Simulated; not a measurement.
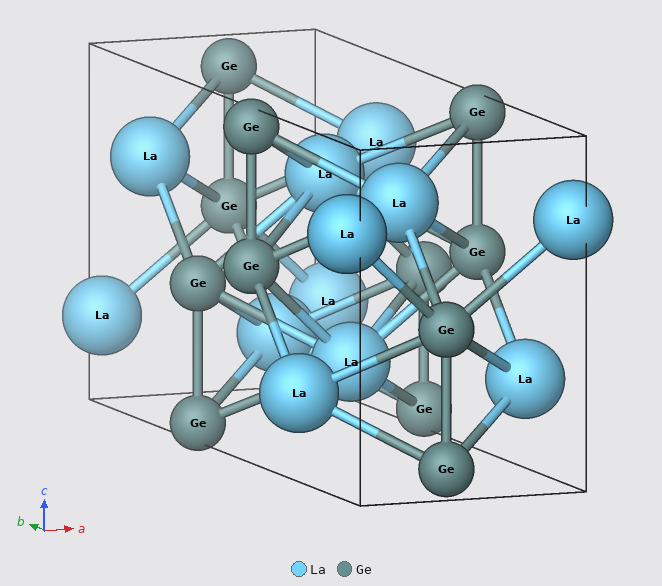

View slightly off an axis, drawn as a ball-and-stick model. The edges of the conventional unit cell are marked. Cell: a = 4.595 Å, b = 13.815 Å, c = 6.802 Å, α = 90.00°, β = 90.00°, γ = 90.00°.

Chemical formula LaGe. The lattice is base-centred orthorhombic and the space group Cmcm (No. 63). With Z = 8, the cell contains 8 La, 8 Ge.

Origin of the cell: a structure as deposited in the Crystallography Open Database. The structure drawn was relaxed with DFT PBE, scalar-relativistic, plane waves, PAW.

The PBE cell relaxation behind this (8 atoms in its input) needed 50 s (wall time) on 8 threads of Arm Neoverse V2, with a peak memory of 1.5 GiB. The host was shared with other jobs. The program was a development build.
